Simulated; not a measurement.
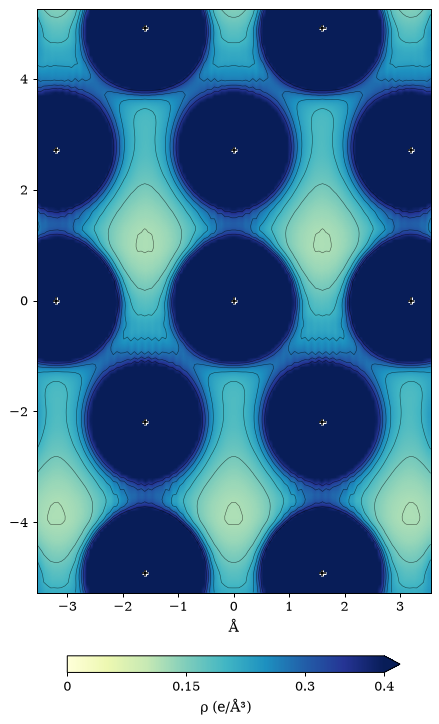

The valence pseudo-density on a plane through atoms (crosses mark nuclei in the plane).

Computed with Kohn-Sham DFT of a periodic cell, PBE, built-in PAW.

Candidates:
A. HfNi, a = 3.20 Å, b = 9.83 Å, c = 4.03 Å, α = 90.00°, β = 90.00°, γ = 90.00°. Space group Cmcm; a cell that goes back to a database of computed crystals (as listed there, or changed since), not necessarily the ambient phase; computed pressure about 5 GPa in this cell; the program warned that a starting moment wasn't kept; spin-polarised, but the moments vanished.
B. Cu (slab), a = 2.53 Å, b = 2.53 Å, c = 25.28 Å, α = 90.00°, β = 90.00°, γ = 120.00°. 
C. NiF2, a = 2.97 Å, b = 2.97 Å, c = 13.46 Å, α = 90.00°, β = 90.00°, γ = 120.00°. Space group R-3m; a generated structure, not necessarily the stable one; not relaxed (largest force 0.6 eV/Å); computed pressure about 3 GPa in this cell; spin-polarised.

Question: Which system is this?

Answer: Candidate A: HfNi on the (001) plane of the conventional cell, which holds Hf and Ni. Hf–Ni (2.72 Å): ρ is about 0.28 e/Å³ halfway.

Timing: 3 timed runs behind this (PBE single point; inputs of 3 to 6 atoms) needed 6.1 to 47 s of wall time each, on 2 to 4 threads of Arm Neoverse V1 or Arm Neoverse V2. The hosts were shared, and the program was a development build.
